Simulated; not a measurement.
# Run report: Cu4BO5, geometry relaxation (part 2 of 2)

The same run, continued: Cu4BO5 (slab, 10 atoms in the cell); DFT PBE, scalar-relativistic, plane waves, PAW, no spin polarisation; cutoff 420 eV, 10×10×1 k-mesh, Gaussian smearing of 0.1 eV. The structure derives from a Materials Project entry. The input holds or restrains some coordinates. It belongs to a series of runs on one base structure; here: B put at a top O site.

Geometry of the input (Å; fractional positions):
```
2.9487  0.0000  0.0000
-0.0082  2.9487  0.0000
0.0000  0.0000  29.3025
O  0.5000  0.5000  0.2901
Cu 0.5000  0.0000  0.3340
O  0.5000  0.5000  0.3780
Cu 0.0000  0.5000  0.4219
O  0.5000  0.5000  0.4658
Cu 0.5000  0.0000  0.5096
O  0.5000  0.5000  0.5534
Cu 0.0000  0.5000  0.5974
O  0.5000  0.5000  0.6352
B  0.5000  0.5000  0.6864
```

```
WARN: The output density's exchange-correlation potential varies sharply where the density is thin. Do not read a vacuum level from v_tot or v_xc, or from such a field of the output density. On a cell that repeats whose density bears no net charge and no dipole along the vacuum's axis use v_es (v_loc + v_h of the components); under efield.dipole_correction with no amplitude use v_es + v_field, which holds any external_charges[].barrier, or the levels of the report's work_function block, which leave it out; under a non-zero efield.amplitude the vacuum is tilted and has no level; on a cell that repeats and bears such a dipole with no correction it is tilted too, and efield.dipole_correction with no amplitude gives each side of its ramp a level where efield: is served; in a cell that repeats whose density bears a net charge (total_charge, or a fill off its count) it is curved and has none; of a slab under crystal.periodic whose density bears no net charge use v_es, which has a level on each side, short of where the two are joined; of another it falls or rises all the way out and has none; of a slab beside external_charges read slab_vacuum_level instead, which it has where they leave it neutral. The grid or the basis barely resolves most such structure, and the values can differ between equally converged runs; as a rule a tighter scf.convergence.dr2_threshold does not remove it. Where the density itself ripples (under the LDA too) a higher basis.ecutwfc lessens it. The files hold the spikes' plane waves up to the density's cutoff. Files: v_tot_of_output_density and the like, and their columns of v_z.tsv (output.write_potential); v_xc_of_output_density and the like, and their columns of v_comp_z.tsv (output.write_potential_components). Measured: with its Gaussian average of σ = 0.25 Å subtracted twice, the exchange-correlation potential is over 0.1 eV at 2 of the grid points where the equally averaged density (valence and model cores) is under 1e-3 e/Å³, and 0.127 eV at the most among them, at an averaged density of 3.2e-7 e/Å³. The input density's (outcome.potential() and, of a run that writes arrays, v_tot and v_xc) is over 0.1 eV, so measured, at 146 points of its own thin density, 0.151 eV at the most. See output.write_potential in the manual, Limitations
SCF converged after 8 iterations
Free energy (F): -29484.396204 eV
Harris-Foulkes:  -29484.396204 eV  (|F-HF|=1.67e-8)
Internal energy: -29484.354225 eV  (E = F + TS)
E sigma→0 (E₀):  -29484.375214 eV
Entropy (-TS):   -0.041979 eV (-4.198 meV/atom)
Fermi energy:    -0.223191 eV
Dipole field:    D = 0.058636 V/Å  (p = 0.082560 e·Å, saw-weighted, corrected)
Work function:   Φ+ = 6.7309 eV   Φ− = 8.4491 eV
Levels:          The Fermi level and band energies are counted from a zero that moves with the ramp; work functions are not
--- Per-component energies (eV) ---
  E_band       = -3018.841327
  E_kinetic    = 2091.269534
  E_local      = -248266.397395  (includes V_loc(G=0)·N_el)
  E_nonlocal   = 1814.709226
  E_hartree    = 122131.540355
  E_xc         = -745.561266
  E_vxc        = -952.613549  (∫ρ·V_xc dr)
  E_paw        = -7511.498935  (= ΣΔE_a)
  E_vpaw       = -1971.948557  (= ΣTr[D̂ρ^β])
  E_aug_tail   = 0.013363  (compensation charges beyond the density's cutoff)
  E_efield     = 0.002420  (sawtooth field / dipole correction)
  E_vefield    = 3.016007  (∫n·V_field dr)
  E_ewald      = 101001.568472
  E_smearing   = -0.041979  (= −TS)
  E_closure    = 0.000000  (closes the sum)
  Σ components = -29484.396204   (vs F -29484.396204, Δ=0.00e0)
--- Forces (eV/Å), atoms counted from 1 ---
  atom   1  O      0.00000000    -0.00000000     2.19303581
  atom   2  Cu    -0.00000000    -0.00000000    -1.91264370
  atom   3  O     -0.00000000     0.00000000    -0.22761791
  atom   4  Cu    -0.00000000    -0.00000000    -0.05406784
  atom   5  O      0.00000000    -0.00000000     0.00083799
  atom   6  Cu     0.00000000     0.00000000     0.00140283
  atom   7  O     -0.00000000     0.00000000    -0.00255211
  atom   8  Cu     0.00000000     0.00000000     0.00092560
  atom   9  O      0.00000000    -0.00000000     0.00277983
  atom  10  B     -0.00000000    -0.00000000    -0.00209352
  max |Σ_I F_I| component: 6.97e-6 eV/Å
--- Band table (eV; the first three rows and the last of 52) ---
  k-point 0: bands = ["-113.1858", "-112.9604", "-112.9004", "-112.5024", "-70.7628", "-70.7235", "-70.4608", "-70.4245", "-70.3962", "-70.3481", "-70.1022", "-70.0991", "-70.0687", "-69.9494", "-69.9120", "-69.8133", "-21.1296", "-19.8416", "-19.4168", "-18.9323", "-17.0618", "-8.8964", "-7.6195", "-6.2172", "-5.6442", "-5.5915", "-5.4531", "-5.4327", "-4.5994", "-4.2484", "-4.1415", "-3.9104", "-3.8863", "-3.8142", "-3.5566", "-3.3960", "-3.3698", "-3.3402", "-3.0237", "-2.9987", "-2.7316", "-2.6030", "-2.5741", "-2.5694", "-2.5060", "-2.3177", "-2.2349", "-2.2007", "-2.1128", "-2.0908", "-1.7466", "-1.7055", "-0.4318", "-0.2202", "0.1456", "0.3146", "0.6311", "1.5446", "2.6245", "3.8732", "5.1422", "6.0693", "6.5359", "6.5518", "6.5849", "7.3348"]
  k-point 1: bands = ["-113.1858", "-112.9604", "-112.9004", "-112.5024", "-70.7638", "-70.7234", "-70.4618", "-70.4244", "-70.3961", "-70.3481", "-70.1022", "-70.0990", "-70.0696", "-69.9493", "-69.9119", "-69.8141", "-21.1026", "-19.7942", "-19.3775", "-18.9095", "-17.0361", "-8.8458", "-7.5636", "-6.1776", "-5.7060", "-5.5793", "-5.4701", "-5.4406", "-4.5673", "-4.4851", "-4.4132", "-4.2249", "-3.9150", "-3.7715", "-3.5905", "-3.4115", "-3.2940", "-3.1351", "-3.0664", "-2.8497", "-2.8104", "-2.6129", "-2.5672", "-2.4973", "-2.4779", "-2.3189", "-2.2614", "-2.1765", "-2.1653", "-2.0548", "-1.8016", "-1.6070", "-0.3743", "-0.2104", "-0.1237", "0.3034", "0.3946", "1.8312", "2.8729", "4.0624", "5.3208", "5.9071", "6.2578", "6.5892", "6.8137", "7.5084"]
  k-point 2: bands = ["-113.1856", "-112.9602", "-112.9003", "-112.5023", "-70.7665", "-70.7231", "-70.4646", "-70.4241", "-70.3960", "-70.3479", "-70.1020", "-70.0989", "-70.0718", "-69.9492", "-69.9117", "-69.8165", "-21.0310", "-19.6679", "-19.2733", "-18.8476", "-16.9664", "-8.7116", "-7.4146", "-6.1302", "-5.7505", "-5.6060", "-5.5528", "-5.4045", "-5.3853", "-5.0978", "-4.4288", "-4.2048", "-4.1802", "-3.9078", "-3.5585", "-3.3728", "-3.1085", "-2.9370", "-2.9105", "-2.7954", "-2.6575", "-2.6165", "-2.5668", "-2.4717", "-2.4121", "-2.3371", "-2.3290", "-2.1365", "-2.1079", "-1.9924", "-1.8993", "-1.6351", "-0.5983", "-0.2374", "-0.1786", "0.0154", "0.2821", "2.4773", "3.3647", "4.4116", "4.8053", "5.5347", "6.5749", "6.7326", "7.4703", "8.0191"]
  k-point 51: bands = ["-113.1849", "-112.9594", "-112.8994", "-112.5014", "-70.7728", "-70.7217", "-70.4712", "-70.4226", "-70.4066", "-70.3462", "-70.1105", "-70.1070", "-70.0770", "-69.9596", "-69.9101", "-69.8217", "-20.5374", "-18.8443", "-18.6749", "-18.5018", "-16.5039", "-7.8257", "-6.7815", "-6.6533", "-6.4731", "-6.1502", "-5.8388", "-5.8108", "-5.6525", "-5.5903", "-5.4191", "-5.0647", "-5.0538", "-3.6909", "-3.3693", "-3.3544", "-3.2542", "-3.1297", "-2.8089", "-2.7772", "-2.6017", "-2.5916", "-2.5713", "-2.5416", "-2.4881", "-2.1893", "-2.1523", "-1.5903", "-1.5545", "-1.5351", "-1.4212", "-1.4207", "-1.0303", "-0.9319", "-0.1215", "0.6514", "0.9949", "2.2577", "2.7029", "3.1226", "3.2943", "4.7225", "6.1788", "8.3583", "9.1990", "9.7062"]
--- Relaxed structure (7 steps of the walk, 6 accepted, 0 SCFs on fresh bases) ---
  F+E_penalty+E_count = -29484.39620365 eV   max|allowed force component| = 2.780e-3 eV/Å
  atoms:
    - { symbol: O, position: [0.5, 0.5, 0.2900773987] }
    - { symbol: Cu, position: [0.49999999999999994, 0.0, 0.3340263608] }
    - { symbol: O, position: [0.5, 0.5, 0.3779753229] }
    - { symbol: Cu, position: [2.168404344971009e-19, 0.5, 0.421924285] }
    - { symbol: O, position: [0.5, 0.5, 0.46597047605642516] }
    - { symbol: Cu, position: [0.49999999999999994, -4.3795915816904477e-35, 0.5097872661071714] }
    - { symbol: O, position: [0.5, 0.5, 0.5536675100552775] }
    - { symbol: Cu, position: [2.168404344971009e-19, 0.5, 0.5972560883464502] }
    - { symbol: O, position: [0.5, 0.5, 0.6460510925376883] }
    - { symbol: B, position: [0.5, 0.5, 0.689332578626005] }
```

Trajectory as extended XYZ (Å, eV, eV/Å), 7 frames, from step=1 to step=7
```
10
Lattice="2.9487 0.0000 0.0000 -0.0082 2.9487 0.0000 0.0000 0.0000 29.3025" Properties=species:S:1:pos:R:3:forces:R:3 step=1 energy=-29483.39897
O     1.4703    1.4743    8.5000    0.0000   0.0000   2.2115
Cu    1.4744    0.0000    9.7878    0.0000   0.0000  -1.9263
O     1.4703    1.4743   11.0756    0.0000   0.0000  -0.2577
Cu   -0.0041    1.4743   12.3634    0.0000   0.0000  -0.0830
O     1.4703    1.4743   13.6490    0.0000   0.0000   0.0421
Cu    1.4744    0.0000   14.9313    0.0000   0.0000  -0.1219
O     1.4703    1.4743   16.2169    0.0000   0.0000  -0.3073
Cu   -0.0041    1.4743   17.5047    0.0000   0.0000  -1.5079
O     1.4703    1.4743   18.6142    0.0000   0.0000   6.6442
B     1.4703    1.4743   20.1142    0.0000   0.0000  -4.6943
10
Lattice="2.9487 0.0000 0.0000 -0.0082 2.9487 0.0000 0.0000 0.0000 29.3025" Properties=species:S:1:pos:R:3:forces:R:3 step=2 energy=-29483.93044
O     1.4703    1.4743    8.5000    0.0000   0.0000   2.2077
Cu    1.4744    0.0000    9.7878    0.0000   0.0000  -1.9247
O     1.4703    1.4743   11.0756    0.0000   0.0000  -0.2470
Cu   -0.0041    1.4743   12.3634    0.0000   0.0000  -0.0664
O     1.4703    1.4743   13.6509    0.0000   0.0000   0.0274
Cu    1.4744    0.0000   14.9332    0.0000   0.0000  -0.0181
O     1.4703    1.4743   16.2237    0.0000   0.0000  -0.1801
Cu   -0.0041    1.4743   17.5250    0.0000   0.0000  -1.4341
O     1.4703    1.4743   18.6883    0.0000   0.0000   5.2247
B     1.4703    1.4743   20.0871    0.0000   0.0000  -3.5894
10
Lattice="2.9487 0.0000 0.0000 -0.0082 2.9487 0.0000 0.0000 0.0000 29.3025" Properties=species:S:1:pos:R:3:forces:R:3 step=3 energy=-29483.26877 accepted=F
O     1.4703    1.4743    8.5000    0.0000   0.0000   2.1892
Cu    1.4744    0.0000    9.7878    0.0000   0.0000  -1.9028
O     1.4703    1.4743   11.0756    0.0000   0.0000  -0.2395
Cu   -0.0041    1.4743   12.3634    0.0000   0.0000  -0.0904
O     1.4703    1.4743   13.6516    0.0000   0.0000   0.0007
Cu    1.4744    0.0000   14.9328    0.0000   0.0000  -0.0811
O     1.4703    1.4743   16.2024    0.0000   0.0000  -0.0563
Cu   -0.0041    1.4743   17.4850    0.0000   0.0000  -0.6352
O     1.4703    1.4743   18.8858    0.0000   0.0000 -15.5301
B     1.4703    1.4743   19.9897    0.0000   0.0000  16.3453
10
Lattice="2.9487 0.0000 0.0000 -0.0082 2.9487 0.0000 0.0000 0.0000 29.3025" Properties=species:S:1:pos:R:3:forces:R:3 step=4 energy=-29484.29756
O     1.4703    1.4743    8.5000    0.0000   0.0000   2.2000
Cu    1.4744    0.0000    9.7878    0.0000   0.0000  -1.9180
O     1.4703    1.4743   11.0756    0.0000   0.0000  -0.2390
Cu   -0.0041    1.4743   12.3634    0.0000   0.0000  -0.0638
O     1.4703    1.4743   13.6524    0.0000   0.0000   0.0045
Cu    1.4744    0.0000   14.9329    0.0000   0.0000   0.0537
O     1.4703    1.4743   16.2257    0.0000   0.0000  -0.1342
Cu   -0.0041    1.4743   17.5200    0.0000   0.0000  -0.8784
O     1.4703    1.4743   18.7871    0.0000   0.0000   2.2374
B     1.4703    1.4743   20.0949    0.0000   0.0000  -1.2624
10
Lattice="2.9487 0.0000 0.0000 -0.0082 2.9487 0.0000 0.0000 0.0000 29.3025" Properties=species:S:1:pos:R:3:forces:R:3 step=5 energy=-29484.38777
O     1.4703    1.4743    8.5000    0.0000   0.0000   2.1951
Cu    1.4744    0.0000    9.7878    0.0000   0.0000  -1.9137
O     1.4703    1.4743   11.0756    0.0000   0.0000  -0.2343
Cu   -0.0041    1.4743   12.3634    0.0000   0.0000  -0.0681
O     1.4703    1.4743   13.6524    0.0000   0.0000  -0.0037
Cu    1.4744    0.0000   14.9336    0.0000   0.0000   0.0366
O     1.4703    1.4743   16.2191    0.0000   0.0000   0.0241
Cu   -0.0041    1.4743   17.5111    0.0000   0.0000  -0.3064
O     1.4703    1.4743   18.8871    0.0000   0.0000   0.5194
B     1.4703    1.4743   20.1637    0.0000   0.0000  -0.2490
10
Lattice="2.9487 0.0000 0.0000 -0.0082 2.9487 0.0000 0.0000 0.0000 29.3025" Properties=species:S:1:pos:R:3:forces:R:3 step=6 energy=-29484.39610
O     1.4703    1.4743    8.5000    0.0000   0.0000   2.1931
Cu    1.4744    0.0000    9.7878    0.0000   0.0000  -1.9120
O     1.4703    1.4743   11.0756    0.0000   0.0000  -0.2246
Cu   -0.0041    1.4743   12.3634    0.0000   0.0000  -0.0398
O     1.4703    1.4743   13.6557    0.0000   0.0000  -0.0019
Cu    1.4744    0.0000   14.9415    0.0000   0.0000  -0.0404
O     1.4703    1.4743   16.2244    0.0000   0.0000   0.0025
Cu   -0.0041    1.4743   17.5003    0.0000   0.0000   0.0053
O     1.4703    1.4743   18.9278    0.0000   0.0000  -0.0123
B     1.4703    1.4743   20.1956    0.0000   0.0000   0.0297
10
Lattice="2.9487 0.0000 0.0000 -0.0082 2.9487 0.0000 0.0000 0.0000 29.3025" Properties=species:S:1:pos:R:3:forces:R:3 step=7 energy=-29484.39620
O     1.4703    1.4743    8.5000    0.0000   0.0000   2.1930
Cu    1.4744    0.0000    9.7878    0.0000   0.0000  -1.9126
O     1.4703    1.4743   11.0756    0.0000   0.0000  -0.2276
Cu   -0.0041    1.4743   12.3634    0.0000   0.0000  -0.0541
O     1.4703    1.4743   13.6541    0.0000   0.0000   0.0008
Cu    1.4744    0.0000   14.9381    0.0000   0.0000   0.0014
O     1.4703    1.4743   16.2239    0.0000   0.0000  -0.0026
Cu   -0.0041    1.4743   17.5011    0.0000   0.0000   0.0009
O     1.4703    1.4743   18.9309    0.0000   0.0000   0.0028
B     1.4703    1.4743   20.1992    0.0000   0.0000  -0.0021
```

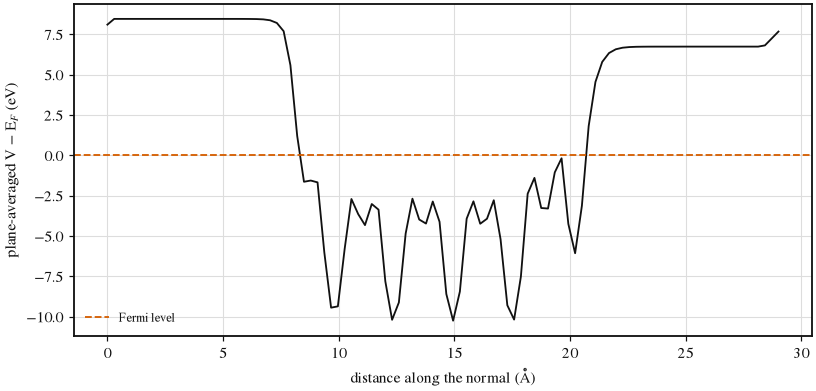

Plane average of the electrostatic potential energy of an electron across the cell, from the Fermi level. The vacuum level lies 6.73 eV above the Fermi level on the upper side and 8.45 eV on the lower.

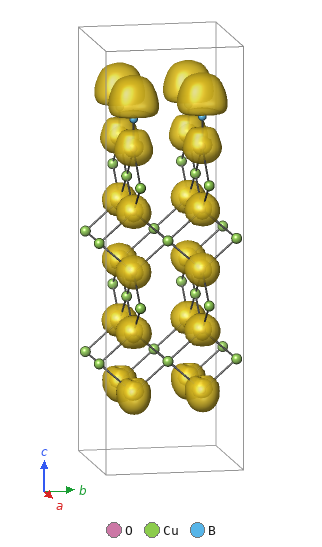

Isosurface of the electron localisation function at 0.75 (yellow), seen slightly off an axis. Only the valence region is drawn (cores and ρ < 0.01 e/Å³ removed). Sticks mark near contacts. Profiles from the grid: B–O (1.27 Å): the ELF peaks at about 0.90 between the atoms (inside overlapping PAW spheres, so only a guide), which marks a polar covalent bond. Cu–O (1.95 Å): the ELF is about 0.20 at the midpoint (a polar contact without a shared pair, in a metal). In a PAW calculation such maps are meaningful between the atoms, not at the nuclei.

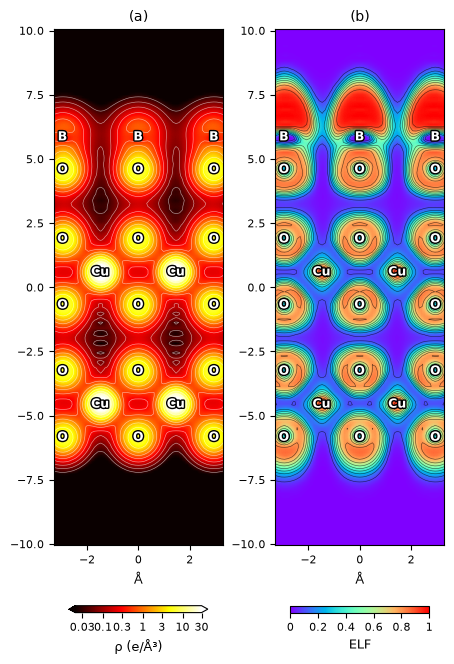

(a) valence pseudo-density; (b) ELF on the (100) plane of the calculation cell, a cut from vacuum to vacuum. The section cuts through O, Cu and B sites. B–O (1.27 Å): ρ is about 2.6 e/Å³ halfway; the ELF peaks at about 0.90 between the atoms (inside overlapping PAW spheres, so only a guide) (a shared but strongly polarised pair). Cu–O (1.96 Å): ρ at the midpoint is about 0.67 e/Å³; the ELF is about 0.30 at the midpoint; no shared pair; the contact is polar. The density dies away to nearly zero in the vacuum. The strong features right at Cu lie inside the PAW spheres (semicore, d or f shells) and say nothing about bonding.

Results in brief

```csv
quantity,value
outcome,converged under the restraints of the input
electrons treated,109
free energy,−29484.3962 eV
"work function, top face",6.73 eV
"work function, bottom face",8.45 eV
Fermi energy,−0.223 eV
gap on the k-point mesh,none (metallic)
final volume,254.78 Å³
work function (upper face),6.73 eV
"largest force (length of the vector) at the end, held atoms and coordinates included",2.193 eV/Å
wall time,7.7 min (CPU time 15 min)
peak memory,0.74 GiB
```

The program warns: the exchange-correlation potential is rough where the density is thin. The run has no spin polarisation, so a magnetic state may lie lower.

Hardware: 2 threads of Arm Neoverse V2. The host was shared, and the program was a development build.
